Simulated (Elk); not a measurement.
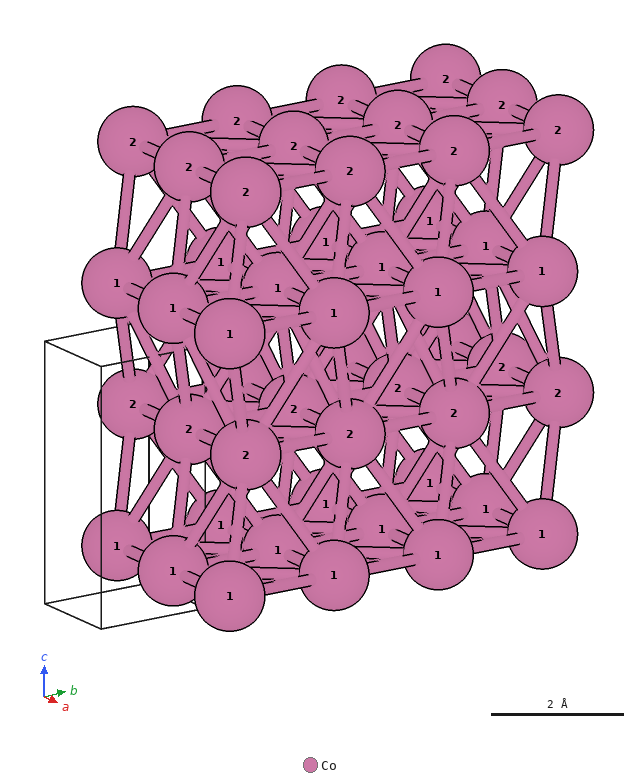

Figure 1. The structure (ball-and-stick view of the cell of the calculation, repeated 3 × 4 × 2, seen slightly off an axis; atoms are numbered from 1 in the order of the input). Near neighbours in the crystal (not all of them lie inside the picture): Co has 12 Co at 2.42 to 2.55 Å.

## Run report: Co, single-point calculation

Co (P-3m1, 2 atoms in the cell), computed with DFT, PBE, all-electron APW+lo, Dirac cores, scalar-relativistic bands, spin-polarised (Elk 11.2.3 (patched build)).

The structure derives from a Materials Project entry. It belongs to a series of runs on one base structure; here: magnetic structure factors without spin-orbit coupling, Elk.

### Input (elk.in)
```
tasks
  0
  195
  196

xctype
  20

rgkmax
  7.5

gmaxvr
  14.0

lmaxapw
  9

lmaxo
  7

lmaxi
  2

nrmtscf
  1.5

nempty
  14

epspot
  1e-06

epsengy
  1e-05

maxscl
  160

lradstp
  4

swidth
  0.0029399

hmaxvr
  7.0

reducebf
  0.5

spinpol
  .true.

sppath
  './'

avec
  4.70043838350 0.00000000000 0.00000000000
  -2.35021919175 4.07069904903 0.00000000000
  0.00000000000 0.00000000000 7.67850432649

atoms
  1
  'Co.in'
  2
  0.666666666667 0.333333333333 0.259861000000   0.00000 0.00000 -0.50000
  0.333333333333 0.666666666667 0.740139000000   0.00000 0.00000 -0.50000

ngridk
  13 13 7
```

Hardware: 2 threads of Arm Neoverse V2, 24 GiB of memory available, shared host.

Command:
```bash
OMP_NUM_THREADS=2 elk
```

### Standard output
```
┌─────────────────────────────────┐
│ Elk code version 11.2.3 started │
└─────────────────────────────────┘

Info(readinput): the functional depends on the density's gradient
 twice the muffin-tin radial points are taken where nrmtscf is not given

┌──────────────────┐
│ Current task : 0 │
└──────────────────┘

Info(findsymcrys): atomic basis shift (lattice) :
  0.5000000000       0.000000000       0.000000000
See GEOMETRY.OUT for new atomic positions

Warning(gndstate): core states of species 1 leak from the muffin-tin :   0.2158445871E-02

┌────────────────────┐
│ Current task : 195 │
└────────────────────┘

Info(sfacrho): density structure factors written to SFACRHO.OUT

 Energy window :   -1100000.000       1100000.000

┌────────────────────┐
│ Current task : 196 │
└────────────────────┘

Info(sfacmag): magnetic structure factors written to SFACMAG_j.OUT
 for magnetic components j =  1
 (this corresponds to the z-component of the magnetisation)

 Energy window :   -1100000.000       1100000.000

┌──────────────────┐
│ Elk code stopped │
└──────────────────┘
```

### INFO.OUT (set-up, first and last loops)
```
┌─────────────────────────┐
│ Elk code version 11.2.3 │
└─────────────────────────┘

All units are atomic (Hartree, Bohr, etc.)

┌─────────────────────────────────────────────────┐
│ Ground-state run starting from atomic densities │
└─────────────────────────────────────────────────┘

Lattice vectors :
   4.700438383       0.000000000       0.000000000
  -2.350219192       4.070699049       0.000000000
   0.000000000       0.000000000       7.678504326

Reciprocal lattice vectors :
   1.336723257      0.7717575325      -0.000000000
   0.000000000       1.543515065       0.000000000
   0.000000000      -0.000000000      0.8182824467

Unit cell volume      :    146.9210397
Brillouin zone volume :    1.688323292

Muffin-tin inner radius fraction :   0.1000000000E-01

Nuclei treated as point charges

Species : 1 (Co)
 parameters loaded from : Co.in
 name : cobalt
 nuclear charge    :   -27.00000000
 electronic charge :    27.00000000
 atomic mass :    107428.6517
 muffin-tin radius :    2.100000000
 number of radial points in muffin-tin :    749
 inner part over the whole radius :   0.9263512531E-02
 number on inner part of muffin-tin    :    529
 approximate nuclear radius :   0.7243775530E-04
 number of mesh points to nuclear radius :    266
 atomic positions (lattice), magnetic fields (Cartesian) :
  1 :   0.16666667  0.33333333  0.25986100    0.00000000  0.00000000 -0.50000000
  2 :  -0.16666667 -0.33333333 -0.25986100    0.00000000  0.00000000 -0.50000000

Total number of atoms per unit cell :    2
Total muffin-tin volume :    77.58477217
 ratio of muffin-tin to unit cell volume :   0.5280712165

Spin treatment :
 spin-polarised
 global magnetic field (Cartesian) :    0.000000000       0.000000000       0.000000000
 collinear magnetisation in z-direction

Number of Bravais lattice symmetries :   24
Number of crystal symmetries         :   12
Crystal has inversion symmetry
Real symmetric eigensolver will be used

k-point grid :     13    13     7
k-point offset :    0.000000000       0.000000000       0.000000000
k-point set is reduced with full crystal symmetry group
Total number of k-points :      126

Muffin-tin radius times maximum |G+k| :    7.500000000
 using average radius
Maximum |G+k| for APW functions       :    3.571428571
Maximum (1/2)|G+k|²                   :    6.377551020
Maximum |G| for potential and density :    14.00000000
Constant for pseudocharge density :    7
 order of it for each species :   14
 order of it for pair densities of each species (exact exchange by exxq0 0: 15) :   11
Radial integration step length :    4

G-vector grid sizes :     21    21    35
Number of G-vectors :     6827

Maximum angular momentum used for
 APW functions            :    9
 outer part of muffin-tin :    7
 inner part of muffin-tin :    2

Total nuclear charge    :   -54.00000000
Total core charge       :    24.00000000
Total valence charge    :    30.00000000
Total excess charge     :    0.000000000
Total electronic charge :    54.00000000

Effective Wigner radius, rₛ :   0.8660318706

Number of empty states         :     28
Total number of valence states :     88
Total number of core states    :     24

Third-order local-orbitals added for an l without core states : T
Total number of local-orbitals :     44

Exchange-correlation functional :     20     0     0
 Perdew-Burke-Ernzerhof, Phys. Rev. Lett. 77, 3865 (1996)
 gradient requirement :    1
 generalised gradient approximation (GGA)

Smearing type :    3
 Fermi-Dirac
Smearing width :   0.2939900000E-02
Effective electronic temperature (K) :    928.3469954

Mixing type :    3
 Broyden mixing, J. Phys. A: Math. Gen. 17, L317 (1984)

Kohn-Sham potential initialised from atomic data

┌──────────────────────────────┐
│ Self-consistent loop started │
└──────────────────────────────┘

┌─────────────────┐
│ Loop number : 1 │
└─────────────────┘

Energies :
 Fermi                       :     0.26322937113951
 sum of occupied eigenvalues :     -1609.4465069157
 electron kinetic            :      2824.3953042479
 core electron kinetic       :      2558.1795665020
 Coulomb                     :     -5492.6143301912
 Coulomb potential           :     -4279.9614404175
 nuclear-nuclear             :     -502.07723695036
 electron-nuclear            :     -5719.8807413972
 Hartree                     :      729.34364815636
 Madelung                    :     -3352.6336099824
 xc potential                :     -153.64226463473
 xc effective B-field        :    -0.17617148202767
 external B-field            :      0.0000000000000
 exchange                    :     -116.54863486389
 correlation                 :     -2.5517455538083
 electron entropic           :    -0.12293812458030E-02
 total energy                :     -2787.3206357422
 (external B-field energy excluded from total)

Charges :
 core                        :    24.00000000
 valence                     :    30.00000000
 interstitial                :    3.178729176
 muffin-tins (core leakage)
  species : 1 (Co)
   atom 1                    :    25.41063541     (  0.2235719784E-02)
   atom 2                    :    25.41063541     (  0.2235719784E-02)
 total in muffin-tins        :    50.82127082
 total calculated charge     :    53.99505246
 total charge                :    54.00000000
 error                       :   0.4947536923E-02

Moments :
 interstitial                :  -0.1506598903
 muffin-tins
  species : 1 (Co)
   atom 1                    :    1.990430204
   atom 2                    :    1.990430204
 total in muffin-tins        :    3.980860409
 total moment                :    3.830200518

┌─────────────────┐
│ Loop number : 2 │
└─────────────────┘

Energies :
 Fermi                       :     0.26354879671792
 sum of occupied eigenvalues :     -1609.4499737078
 electron kinetic            :      2821.5314805769
 core electron kinetic       :      2556.6020749289
 Coulomb                     :     -5492.7493413511
 Coulomb potential           :     -4279.8938368224
 nuclear-nuclear             :     -502.07723695036
 electron-nuclear            :     -5720.2197833808
 Hartree                     :      729.54767898013
 Madelung                    :     -3352.8024229399
 xc potential                :     -150.93148719905
 xc effective B-field        :    -0.17577778293473
 external B-field            :      0.0000000000000
 exchange                    :     -116.56119118251
 correlation                 :     -2.5517430276193
 electron entropic           :    -0.12301173960384E-02
 total energy                :     -2790.3320251017
 (external B-field energy excluded from total)

Charges :
 core                        :    24.00000000
 valence                     :    30.00000000
 interstitial                :    3.172414253
 muffin-tins (core leakage)
  species : 1 (Co)
   atom 1                    :    25.41379287     (  0.2233155350E-02)
   atom 2                    :    25.41379287     (  0.2233155350E-02)
 total in muffin-tins        :    50.82758575
 total calculated charge     :    53.99505712
 total charge                :    54.00000000
 error                       :   0.4942880047E-02

Moments :
 interstitial                :  -0.1509177276
 muffin-tins
  species : 1 (Co)
   atom 1                    :    1.988034085
   atom 2                    :    1.988034085
 total in muffin-tins        :    3.976068170
 total moment                :    3.825150442

RMS change in Kohn-Sham potential (target) :    3.053693901     (  0.1000000000E-05)
Absolute change in total energy (target)   :    3.011389359     (  0.1000000000E-04)

[... loops left out ...]

┌──────────────────┐
│ Loop number : 21 │
└──────────────────┘

Energies :
 Fermi                       :     0.34928082812805
 sum of occupied eigenvalues :     -1604.5852625809
 electron kinetic            :      2828.2371032317
 core electron kinetic       :      2558.2639789559
 Coulomb                     :     -5495.7697278478
 Coulomb potential           :     -4277.7455652772
 nuclear-nuclear             :     -502.07723695036
 electron-nuclear            :     -5728.4990408297
 Hartree                     :      734.80654993228
 Madelung                    :     -3356.8969452092
 xc potential                :     -154.95046628900
 xc effective B-field        :    -0.12633358783534
 external B-field            :      0.0000000000000
 exchange                    :     -116.86201477577
 correlation                 :     -2.5525126574991
 electron entropic           :    -0.12798261387662E-02
 total energy                :     -2786.9484318755
 (external B-field energy excluded from total)

Charges :
 core                        :    24.00000000
 valence                     :    30.00000000
 interstitial                :    2.973842984
 muffin-tins (core leakage)
  species : 1 (Co)
   atom 1                    :    25.51307851     (  0.2158445977E-02)
   atom 2                    :    25.51307851     (  0.2158445977E-02)
 total in muffin-tins        :    51.02615702
 total calculated charge     :    53.99513221
 total charge                :    54.00000000
 error                       :   0.4867788169E-02

Moments :
 interstitial                :  -0.1471166299
 muffin-tins
  species : 1 (Co)
   atom 1                    :    1.688147971
   atom 2                    :    1.688147971
 total in muffin-tins        :    3.376295941
 total moment                :    3.229179311

RMS change in Kohn-Sham potential (target) :   0.2012284161E-06 (  0.1000000000E-05)
Absolute change in total energy (target)   :   0.2631134521E-05 (  0.1000000000E-04)

Convergence targets achieved

┌──────────────────┐
│ Loop number : 22 │
└──────────────────┘

Energies :
 Fermi                       :     0.34928063309258
 sum of occupied eigenvalues :     -1604.5852633988
 electron kinetic            :      2828.2371024842
 core electron kinetic       :      2558.2639790079
 Coulomb                     :     -5495.7697281082
 Coulomb potential           :     -4277.7455646248
 nuclear-nuclear             :     -502.07723695036
 electron-nuclear            :     -5728.4990425341
 Hartree                     :      734.80655137625
 Madelung                    :     -3356.8969457958
 xc potential                :     -154.95046804780
 xc effective B-field        :    -0.12633265677615
 external B-field            :      0.0000000000000
 exchange                    :     -116.86201436131
 correlation                 :     -2.5525126979394
 electron entropic           :    -0.12798312938159E-02
 total energy                :     -2786.9484325145
 (external B-field energy excluded from total)

Charges :
 core                        :    24.00000000
 valence                     :    30.00000000
 interstitial                :    2.973842742
 muffin-tins (core leakage)
  species : 1 (Co)
   atom 1                    :    25.51307863     (  0.2158445871E-02)
   atom 2                    :    25.51307863     (  0.2158445871E-02)
 total in muffin-tins        :    51.02615726
 total calculated charge     :    53.99513221
 total charge                :    54.00000000
 error                       :   0.4867787406E-02

Moments :
 interstitial                :  -0.1471119463
 muffin-tins
  species : 1 (Co)
   atom 1                    :    1.688143373
   atom 2                    :    1.688143373
 total in muffin-tins        :    3.376286746
 total moment                :    3.229174800

┌──────────────────────────────┐
│ Self-consistent loop stopped │
└──────────────────────────────┘

Warning : core states of species 1 leak from the muffin-tin :   0.2158445871E-02

Wrote STATE.OUT
```

### File SYMCRYS.OUT
```
(translation vectors and rotation matrices are in lattice coordinates)

  12 : nsymcrys

Crystal symmetry :    1
 spatial translation :
   0.000000000       0.000000000       0.000000000
 spatial rotation :
   1   0   0
   0   1   0
   0   0   1
 global spin rotation :
   1   0   0
   0   1   0
   0   0   1

Crystal symmetry :    2
 spatial translation :
   0.000000000       0.000000000       0.000000000
 spatial rotation :
  -1   0   0
   0  -1   0
   0   0  -1
 global spin rotation :
   1   0   0
   0   1   0
   0   0   1

Crystal symmetry :    3
 spatial translation :
   0.000000000       0.000000000       0.000000000
 spatial rotation :
  -1   1   0
   0   1   0
   0   0   1
 global spin rotation :
   1   0   0
   0   1   0
   0   0   1

Crystal symmetry :    4
 spatial translation :
  0.5000000000      0.5000000000       0.000000000
 spatial rotation :
   0  -1   0
  -1   0   0
   0   0   1
 global spin rotation :
   1   0   0
   0   1   0
   0   0   1

Crystal symmetry :    5
 spatial translation :
   0.000000000      0.5000000000       0.000000000
 spatial rotation :
   0  -1   0
   1  -1   0
   0   0   1
 global spin rotation :
   1   0   0
   0   1   0
   0   0   1

Crystal symmetry :    6
 spatial translation :
   0.000000000      0.5000000000       0.000000000
 spatial rotation :
   1   0   0
   1  -1   0
   0   0   1
 global spin rotation :
   1   0   0
   0   1   0
   0   0   1

Crystal symmetry :    7
 spatial translation :
  0.5000000000      0.5000000000       0.000000000
 spatial rotation :
  -1   1   0
  -1   0   0
   0   0   1
 global spin rotation :
   1   0   0
   0   1   0
   0   0   1

Crystal symmetry :    8
 spatial translation :
   0.000000000      0.5000000000       0.000000000
 spatial rotation :
   0   1   0
  -1   1   0
   0   0  -1
 global spin rotation :
   1   0   0
   0   1   0
   0   0   1

Crystal symmetry :    9
 spatial translation :
  0.5000000000      0.5000000000       0.000000000
 spatial rotation :
   0   1   0
   1   0   0
   0   0  -1
 global spin rotation :
   1   0   0
   0   1   0
   0   0   1

Crystal symmetry :   10
 spatial translation :
   0.000000000       0.000000000       0.000000000
 spatial rotation :
   1  -1   0
   0  -1   0
   0   0  -1
 global spin rotation :
   1   0   0
   0   1   0
   0   0   1

Crystal symmetry :   11
 spatial translation :
  0.5000000000      0.5000000000       0.000000000
 spatial rotation :
   1  -1   0
   1   0   0
   0   0  -1
 global spin rotation :
   1   0   0
   0   1   0
   0   0   1

Crystal symmetry :   12
 spatial translation :
   0.000000000      0.5000000000       0.000000000
 spatial rotation :
  -1   0   0
  -1   1   0
   0   0  -1
 global spin rotation :
   1   0   0
   0   1   0
   0   0   1
```

### File EVALCORE.OUT
```
Species :    1 (Co), atom :    1
 n =  1, l =  0, k =  1 :   -278.3639867
 n =  2, l =  0, k =  1 :   -32.41054016
 n =  2, l =  1, k =  1 :   -28.03352727
 n =  2, l =  1, k =  2 :   -27.48873895
 n =  3, l =  0, k =  1 :   -3.142452496

Species :    1 (Co), atom :    2
 n =  1, l =  0, k =  1 :   -278.3639867
 n =  2, l =  0, k =  1 :   -32.41054016
 n =  2, l =  1, k =  1 :   -28.03352727
 n =  2, l =  1, k =  2 :   -27.48873895
 n =  3, l =  0, k =  1 :   -3.142452496
```

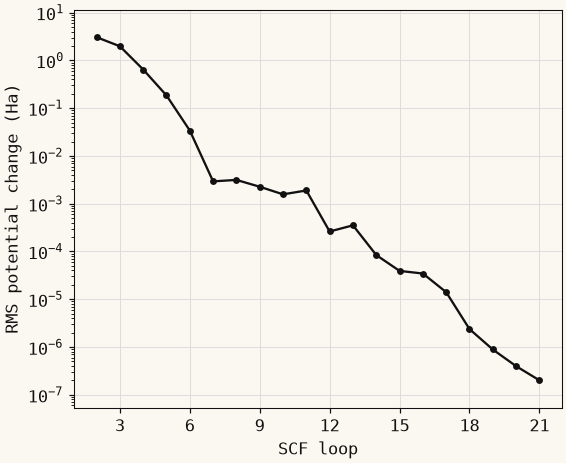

Figure 2. Convergence of the self-consistent field: RMS potential change against the SCF loop. The residual falls almost steadily, with no more than small rises.

### Key numbers

| quantity | value |
| --- | --- |
| outcome | converged |
| space group (tolerance 0.01 Å) | P-3m1 (164) |
| total energy | −2786.948433 hartree |
| Fermi energy | 0.349281 hartree |
| wall time | 90 s (CPU time 2.9 min) |
| peak memory | 0.09 GiB |

The electronic state found may not be the lowest one. Warnings of the run: core states of species 1 leak from the muffin-tin.
